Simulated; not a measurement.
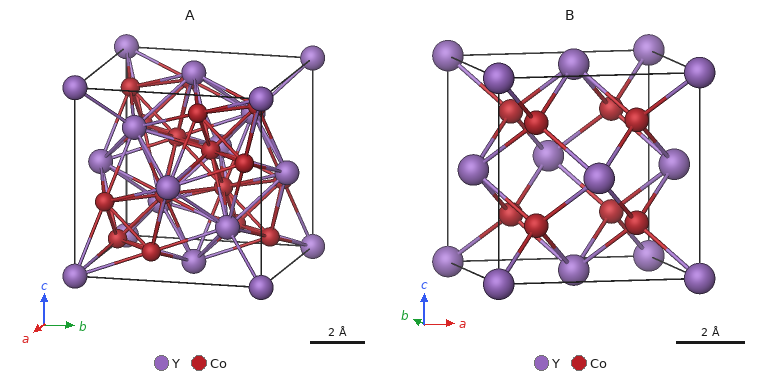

Two structures of YCo2, each relaxed to rest (conventional cells in solid outline, small ones repeated, not to one scale). Method: DFT PBE, scalar-relativistic, plane waves, PAW, with collinear spins.

> Name structures A and B.

A: cubic Laves phase (C15, MgCu₂ type), Fd-3m. B: fluorite (CaF₂ type), Fm-3m.

> Which has the lower energy, and by how much?

A is lower, by 1153 meV/atom at this level of theory (energies at zero smearing). Volumes: A 15.4, B 19.0 Å³/atom.

One or both may be structure types tried for this composition rather than known phases.

Cost: of two timed runs behind this (PBE cell relaxation), the shorter needed 39 s of wall time and the longer 3.1 min, on one thread of Arm Neoverse V1 or Intel Xeon 6975P-C (Granite Rapids). Shared hosts; development build.
